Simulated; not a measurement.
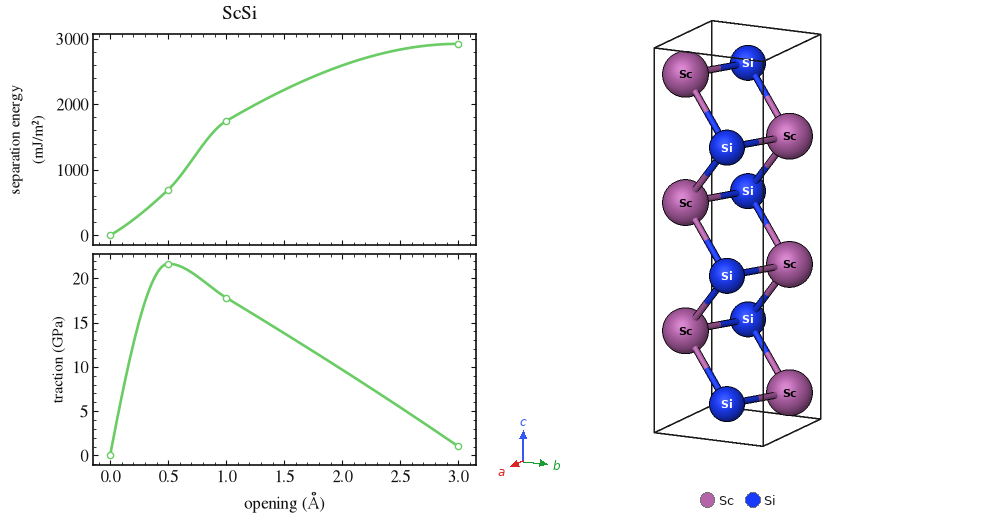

The picture above shows the separation energy and traction against opening for ScSi, space group Cmcm (No. 63). The cell is drawn beside the plot.

Structure:
```yaml
crystal:
  lattice:
    - [-1.99734, 4.95515, 0.00000]
    - [-3.99468, 0.00000, 0.00000]
    - [0.00000, 0.00000, 11.00674]
  atoms:
    - { symbol: Sc, position: [0.72185, 0.13908, 0.91668] }
    - { symbol: Sc, position: [0.72185, 0.13908, 0.25002] }
    - { symbol: Sc, position: [0.72185, 0.13908, 0.58335] }
    - { symbol: Sc, position: [0.27815, 0.86092, 0.08335] }
    - { symbol: Sc, position: [0.27815, 0.86092, 0.41668] }
    - { symbol: Sc, position: [0.27815, 0.86092, 0.75002] }
    - { symbol: Si, position: [0.16275, 0.41862, 0.91668] }
    - { symbol: Si, position: [0.16275, 0.41862, 0.25002] }
    - { symbol: Si, position: [0.16275, 0.41862, 0.58335] }
    - { symbol: Si, position: [0.83725, 0.58138, 0.08335] }
    - { symbol: Si, position: [0.83725, 0.58138, 0.41668] }
    - { symbol: Si, position: [0.83725, 0.58138, 0.75002] }
```

Method: rigid opening of a crystal across a plane by lengthening cell vector c along the normal, one cut a cell, unrelaxed, by plane-wave density functional theory with PAW datasets, free energies less that of the undisturbed cell; scalar-relativistic. Level: PBE, no spin polarisation.

- wave cutoff: 420 eV
- k mesh: 10×13×5
- occupations: Gaussian
- smearing width: 0.15 eV
- k shift: (0, 0, 0) (mesh steps)
- start: relaxed
- height of the cut: 0 (fraction of cell vector c)

Q: How does the separation energy vary with opening?

A: It rises from 0.0 mJ/m² at opening 0.0 Å to 2920.0 mJ/m² at 3.0 Å.

Q: What does the traction do across the range?

A: It goes from 0.02 GPa at opening 0.0 Å to 1.02 GPa at 3.0 Å, not monotonically, with a high of 21.64 GPa at 0.5 Å.

The computed values:

```csv
opening (Å),separation energy (mJ/m²),traction (GPa)
0.0,0.0,0.02
0.5,694.4,21.64
1.0,1742.8,17.81
3.0,2920.0,1.02
```

Cost: 4 of the runs behind this (PBE single point; inputs of 12 atoms) needed 58 s to 2.4 min of wall time each, on 2 threads of Arm Neoverse V2. Launch command: `dft run input.yaml --threads 2 --pin off --max-ram 5120MiB --backend cpu --events-out ev --progress --plain --runs-dir out`. The hosts were shared with other jobs. The program was a development build.
